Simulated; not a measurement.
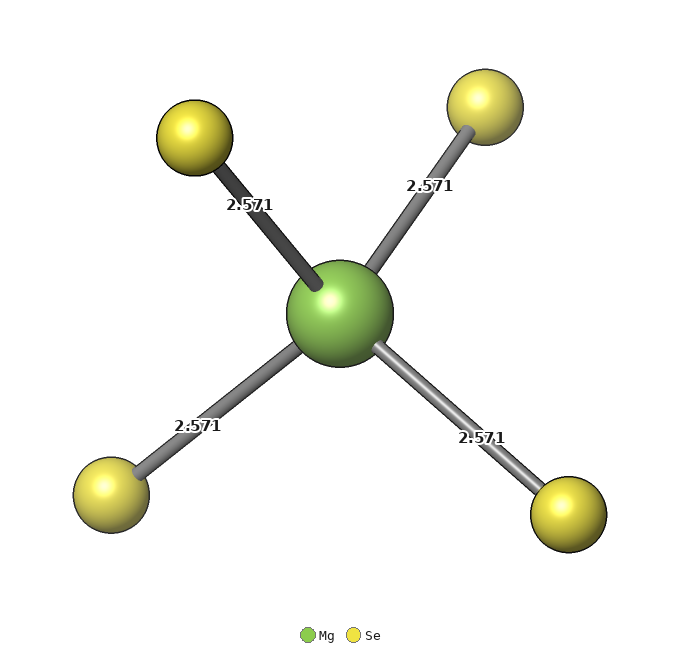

The surroundings of site Mg1 (at 0.000, 0.000, 0.000) in MgSe (F-43m), with bond lengths in Å.

Origin of the cell: the geometry relaxed with the program, DFT PBEsol, scalar-relativistic, plane waves, PAW.

```
Mg Se
1.0
     5.93786    0.00000    0.00000
     0.00000    5.93786    0.00000
     0.00000    0.00000    5.93786
Mg Se
4 4
Direct
  0.00000 0.00000 0.00000
  0.00000 0.50000 0.50000
  0.50000 0.00000 0.50000
  0.50000 0.50000 0.00000
  0.25000 0.25000 0.25000
  0.25000 0.75000 0.75000
  0.75000 0.25000 0.75000
  0.75000 0.75000 0.25000
```

Bond valence s = exp((R0 − d)/b), R0 fitted to published crystal structures with b = 0.37 Å; R0 in Å: Mg2+–Se 2.317.

Calculate the bond-valence sum of Mg1 from the bonds drawn.

4 × 0.503 = 2.01 v.u., against a formal valence of 2: a close match.

And over the whole structure?

```
site              x, y, z  formal valence  bond-valence sum  difference
 Mg1  0.000, 0.000, 0.000              +2              2.02        0.02
 Se1  0.250, 0.250, 0.250              −2              2.02        0.02
```

These sums include all anions within 5 Å. The global instability index (root mean square of the differences over all atoms) is 0.02 v.u.: little strain.

Run time: the PBEsol cell relaxation behind this (8 atoms in its input) took 22 s (wall time) on one thread of Intel Xeon 6975P-C (Granite Rapids), with a peak memory of 0.54 GiB. The command was `dft run input.yaml --threads 1 --pin off --max-ram 2560MiB --backend cpu --events-out ev --progress --plain --runs-dir out`. The host was shared with other jobs. The program was a development build.
